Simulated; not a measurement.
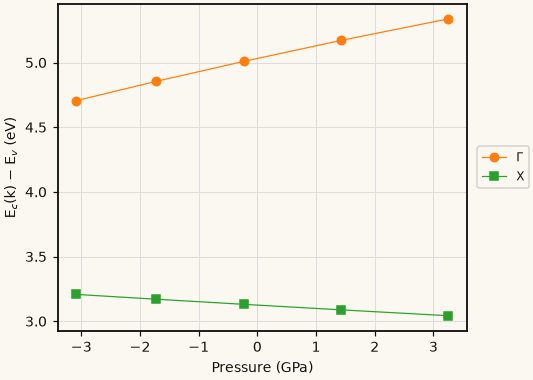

Lowest conduction level at Γ, counted from the valence-band top at Γ, and the lowest one over the whole k mesh, at X.

System: zincblende BeSe, space group F-43m, 2 atoms in the primitive cell. The cell is scaled uniformly. Level of theory: r2SCAN, all-electron LAPW, no spin polarisation, no spin-orbit coupling, 8×8×8 k mesh.

Q: How does each level move from −3.1 GPa to 3.3 GPa?

A: Γ rises by 0.63 eV and X falls by 0.17 eV.

Q: What are the pressure coefficients?

A: Straight lines through the points have slopes of +100 at Γ and −26 at X (meV per GPa).

The values:
| pressure | Γ (eV) | X (eV) | volume (Å³/atom) |
| --- | --- | --- | --- |
| −3.1 GPa | 4.71 | 3.21 | 17.94 |
| −1.7 GPa | 4.86 | 3.17 | 17.60 |
| −0.2 GPa | 5.01 | 3.13 | 17.25 |
| 1.4 GPa | 5.17 | 3.09 | 16.91 |
| 3.3 GPa | 5.34 | 3.04 | 16.56 |

Spin-orbit coupling is left out, which matters for Se. LDA, GGA and most meta-GGA functionals understate gaps.

Run times: 5 timed runs behind this (inputs of 2 atoms) took 8.9 to 13 s of wall time each (median 9.3 s), on one thread (processor not recorded). The program was a development build.
